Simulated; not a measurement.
# Single-point calculation, with input and output: W₁₆CO (part 2 of 2)

The same run, continued: W₁₆CO (slab, 18 atoms in the cell); DFT PBE+D3(BJ), scalar-relativistic, plane waves, PAW, PAW set soft_1, no spin polarisation; cutoff 420 eV, 5×4×1 k-mesh, Gaussian smearing of 0.1 eV. The structure derives from an entry of the Crystallography Open Database.

Geometry of the input (Å; fractional positions):
```
5.6644  0.0000  0.0000
0.0000  8.0107  0.0000
0.0000  0.0000  22.8293
W  0.2500  0.2500  0.1752
W  0.2500  0.7500  0.1752
W  0.7500  0.2500  0.1752
W  0.7500  0.7500  0.1752
W  0.0000  0.0000  0.2372
W  0.0000  0.5000  0.2372
W  0.5000  0.0000  0.2372
W  0.5000  0.5000  0.2372
W  0.2500  0.2500  0.2998
W  0.2500  0.7500  0.2998
W  0.7500  0.2500  0.2998
W  0.7500  0.7500  0.2998
W  0.0000  0.0000  0.3495
W  0.0000  0.5000  0.3495
W  0.5000  0.0000  0.3495
W  0.5000  0.5000  0.3495
O  0.2500  0.0000  0.4853
C  0.2500  0.0000  0.5357
```

## Output, continued
```
  k-point 0: bands = ["-71.2392", "-71.2315", "-71.1937", "-71.1935", "-71.0595", "-71.0363", "-70.9983", "-70.9951", "-70.9631", "-70.9398", "-70.9146", "-70.9037", "-70.8980", "-70.8750", "-70.8743", "-70.8599", "-35.9705", "-35.9424", "-35.9058", "-35.8888", "-35.8392", "-35.8330", "-35.8165", "-35.7346", "-35.6655", "-35.6391", "-35.6379", "-35.6223", "-35.6025", "-35.5744", "-35.5448", "-35.5306", "-35.4950", "-35.4514", "-35.3727", "-35.3454", "-35.2358", "-35.2290", "-35.2258", "-35.2247", "-35.1656", "-35.1502", "-35.1174", "-35.0918", "-35.0822", "-35.0668", "-35.0517", "-35.0003", "-34.9843", "-34.9743", "-34.9498", "-34.9322", "-34.8470", "-34.8404", "-34.8397", "-34.8367", "-34.8268", "-34.8197", "-34.8159", "-34.8085", "-34.7918", "-34.7661", "-34.6403", "-34.6234", "-22.5761", "-7.8118", "-5.5384", "-5.2194", "-5.1962", "-3.1851", "-3.1528", "-2.9464", "-2.7344", "-2.5892", "-2.5514", "-2.3636", "-2.2543", "-2.2490", "-2.2029", "-2.1814", "-1.7587", "-1.4742", "-1.2073", "-1.0531", "-0.9812", "-0.4487", "-0.4215", "-0.3041", "-0.0760", "-0.0312", "-0.0171", "0.0734", "0.1990", "0.2541", "0.4799", "0.5619", "0.5737", "0.5854", "0.7924", "1.0422", "1.1947", "1.2017", "1.3642", "1.6570", "1.6946", "1.6972", "1.8857", "1.9144", "1.9481", "1.9892", "2.1051", "2.1326", "2.3176", "2.4343", "2.4510", "2.4676", "2.6092", "2.7263", "2.7624", "2.8877", "3.4769", "3.4875", "3.6598", "3.7647", "3.7748", "3.9010", "4.0581", "4.0763", "4.1113", "4.1223", "4.1483", "4.2114", "4.2839", "4.3021", "4.4858", "4.6265", "4.7810", "4.7959", "5.0271", "5.0337", "5.0919"]
  k-point 1: bands = ["-71.2381", "-71.2326", "-71.1936", "-71.1935", "-71.0562", "-71.0398", "-70.9983", "-70.9951", "-70.9622", "-70.9490", "-70.9037", "-70.9008", "-70.8980", "-70.8751", "-70.8743", "-70.8651", "-35.9549", "-35.9142", "-35.8877", "-35.8793", "-35.8638", "-35.8158", "-35.8154", "-35.7249", "-35.7183", "-35.6751", "-35.6644", "-35.6506", "-35.6451", "-35.5481", "-35.5431", "-35.5022", "-35.4585", "-35.4266", "-35.4088", "-35.3387", "-35.3089", "-35.2432", "-35.2298", "-35.1851", "-35.1531", "-35.1350", "-35.0777", "-35.0733", "-35.0656", "-35.0390", "-35.0349", "-35.0343", "-34.9928", "-34.9540", "-34.9484", "-34.9374", "-34.8739", "-34.8494", "-34.8436", "-34.8361", "-34.8261", "-34.8224", "-34.8179", "-34.8067", "-34.7695", "-34.7493", "-34.6570", "-34.6504", "-22.5761", "-7.8117", "-5.3325", "-5.2193", "-5.1961", "-3.9282", "-2.9035", "-2.8590", "-2.6168", "-2.5739", "-2.4893", "-2.2164", "-2.2147", "-2.2117", "-2.1332", "-2.0564", "-1.7818", "-1.4649", "-1.2809", "-1.2772", "-1.0945", "-0.9054", "-0.5274", "-0.4736", "-0.4041", "-0.2214", "-0.1820", "0.1483", "0.3179", "0.3208", "0.3810", "0.6595", "0.8835", "1.0659", "1.0944", "1.1878", "1.1977", "1.2542", "1.2820", "1.4003", "1.6486", "1.8078", "1.9400", "1.9852", "1.9959", "2.0236", "2.0496", "2.4168", "2.4289", "2.4817", "2.7281", "2.7610", "2.8370", "2.8885", "2.9428", "2.9926", "3.1193", "3.4056", "3.4652", "3.5690", "3.6019", "3.7344", "3.8984", "3.9407", "4.0127", "4.2179", "4.2388", "4.2865", "4.3016", "4.3698", "4.4828", "4.4912", "4.6168", "4.6903", "4.8690", "4.8845", "5.0497"]
  k-point 2: bands = ["-71.2354", "-71.2353", "-71.1936", "-71.1936", "-71.0489", "-71.0473", "-70.9983", "-70.9951", "-70.9592", "-70.9571", "-70.9037", "-70.8980", "-70.8821", "-70.8800", "-70.8740", "-70.8738", "-35.9147", "-35.9110", "-35.8670", "-35.8646", "-35.8494", "-35.8474", "-35.7704", "-35.7689", "-35.7321", "-35.7317", "-35.6934", "-35.6909", "-35.6155", "-35.6141", "-35.4550", "-35.4536", "-35.4480", "-35.4445", "-35.4148", "-35.4129", "-35.2737", "-35.2722", "-35.2187", "-35.2177", "-35.1089", "-35.1068", "-35.0934", "-35.0922", "-35.0418", "-35.0417", "-34.9951", "-34.9938", "-34.9730", "-34.9717", "-34.9284", "-34.9258", "-34.9001", "-34.8991", "-34.8620", "-34.8607", "-34.8266", "-34.8212", "-34.7993", "-34.7946", "-34.7130", "-34.7114", "-34.7050", "-34.7026", "-22.5761", "-7.8116", "-5.2193", "-5.1963", "-4.7528", "-4.7502", "-2.8452", "-2.8355", "-2.5892", "-2.3270", "-2.3185", "-2.3044", "-2.3001", "-2.0527", "-2.0523", "-1.7000", "-1.6951", "-1.5594", "-1.5593", "-1.5196", "-1.5191", "-0.8524", "-0.8520", "-0.5150", "-0.5095", "-0.4282", "-0.4270", "0.2840", "0.2947", "0.7242", "0.7361", "0.7630", "0.7644", "0.8267", "0.8301", "1.0984", "1.0989", "1.4674", "1.4732", "1.6697", "1.6712", "1.9863", "1.9874", "2.0684", "2.0693", "2.2520", "2.2554", "2.5907", "2.5921", "2.6848", "2.6856", "2.8869", "2.8909", "3.0904", "3.0935", "3.1608", "3.1943", "3.4627", "3.4660", "3.4940", "3.4949", "3.5142", "3.5199", "3.5763", "3.6854", "3.8092", "3.9091", "4.2720", "4.2835", "4.4015", "4.4067", "4.7042", "4.7061", "4.7994", "4.8433", "5.0156", "5.0832"]
  k-point 8: bands = ["-71.2211", "-71.2210", "-71.2079", "-71.2079", "-71.0315", "-71.0293", "-71.0158", "-71.0132", "-70.9427", "-70.9400", "-70.9264", "-70.9229", "-70.8773", "-70.8753", "-70.8726", "-70.8709", "-35.8396", "-35.8354", "-35.7888", "-35.7841", "-35.7473", "-35.7469", "-35.7120", "-35.7103", "-35.6748", "-35.6748", "-35.6499", "-35.6485", "-35.4930", "-35.4927", "-35.4590", "-35.4581", "-35.4418", "-35.4415", "-35.3604", "-35.3585", "-35.2889", "-35.2877", "-35.2611", "-35.2606", "-35.2557", "-35.2546", "-35.1796", "-35.1785", "-35.1145", "-35.1136", "-35.0600", "-35.0583", "-35.0247", "-35.0237", "-35.0111", "-35.0105", "-34.9307", "-34.9302", "-34.9215", "-34.9192", "-34.8128", "-34.8083", "-34.7944", "-34.7915", "-34.7423", "-34.7418", "-34.6816", "-34.6813", "-22.5760", "-7.8095", "-5.2309", "-5.1952", "-3.7714", "-3.7699", "-2.9801", "-2.9799", "-2.5802", "-1.8511", "-1.8476", "-1.5718", "-1.5709", "-1.2124", "-1.2123", "-1.1581", "-1.1550", "-0.9884", "-0.9807", "-0.9394", "-0.9385", "-0.3775", "-0.3774", "-0.2131", "-0.2106", "-0.0697", "-0.0697", "-0.0669", "-0.0618", "0.1023", "0.1043", "0.2196", "0.2196", "0.8504", "0.8526", "0.8884", "0.8897", "1.1465", "1.1508", "1.3390", "1.3393", "1.4934", "1.5033", "1.6501", "1.6558", "1.8873", "1.8878", "1.9709", "1.9723", "2.0115", "2.0188", "2.2250", "2.2605", "2.5273", "2.5279", "2.5316", "2.5491", "3.0676", "3.0842", "3.2745", "3.2761", "3.2828", "3.2865", "3.6399", "3.6474", "3.7898", "3.7954", "4.0336", "4.0432", "4.1263", "4.1379", "4.2325", "4.3201", "4.8763", "4.8772", "4.9718", "5.0590"]
```

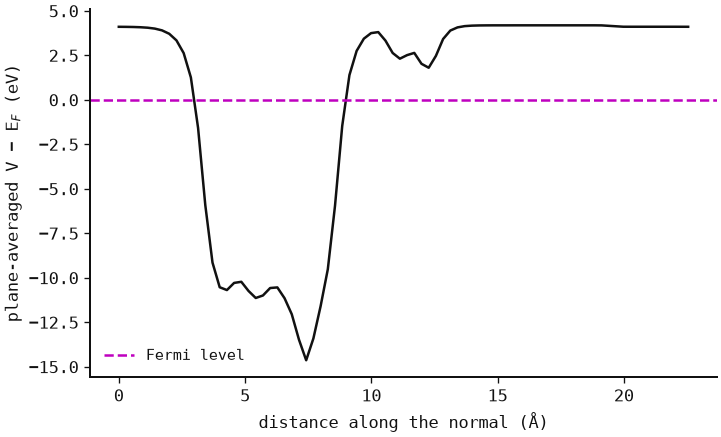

Figure 1. Plane average of the electrostatic potential energy of an electron across the cell, from the Fermi level. The vacuum level lies 4.19 eV above the Fermi level on the upper side and 4.11 eV on the lower.

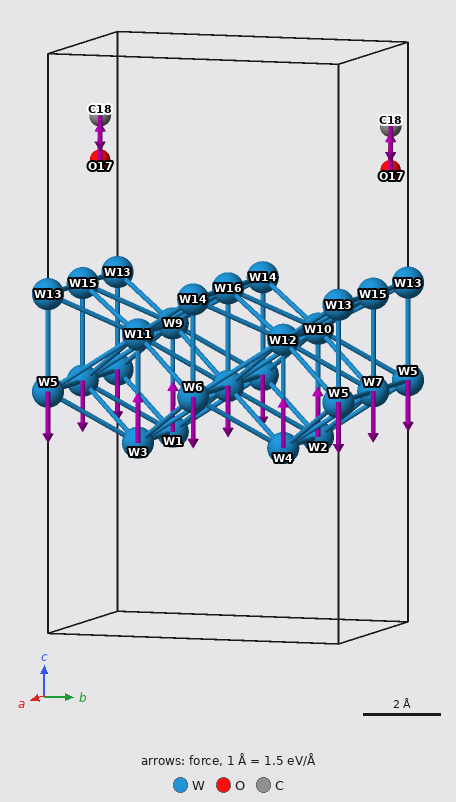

Figure 2. Forces on the atoms as pink arrows (ball-and-stick view of the cell of the calculation, with the vacuum cut short, seen slightly off an axis; atoms are numbered from 1 in the order of the input); the smallest are left out. The largest act on W5, W6, W7, W8 (2.04 eV/Å); W1, W2 (2.00 eV/Å); W3, W4 (1.99 eV/Å); O17 (1.49 eV/Å), among others. The geometry is not a stationary point of this energy.

## Results in brief

| quantity | value |
| --- | --- |
| outcome | converged |
| electrons treated | 234 |
| free energy | −166973.4083 eV |
| work function, top face | 4.19 eV |
| work function, bottom face | 4.11 eV |
| Fermi energy | 2.574 eV |
| gap on the k-point mesh | none (metallic) |
| work function (upper face) | 4.19 eV |
| largest force (length of the vector) | 2.037 eV/Å |
| hardware | 4 threads of Arm Neoverse N1, 98 GiB of memory available, shared host |
| wall time | 1.9 min (CPU time 7.3 min) |
| peak memory | 3 GiB |

Spin–orbit coupling is left out, which matters for W.
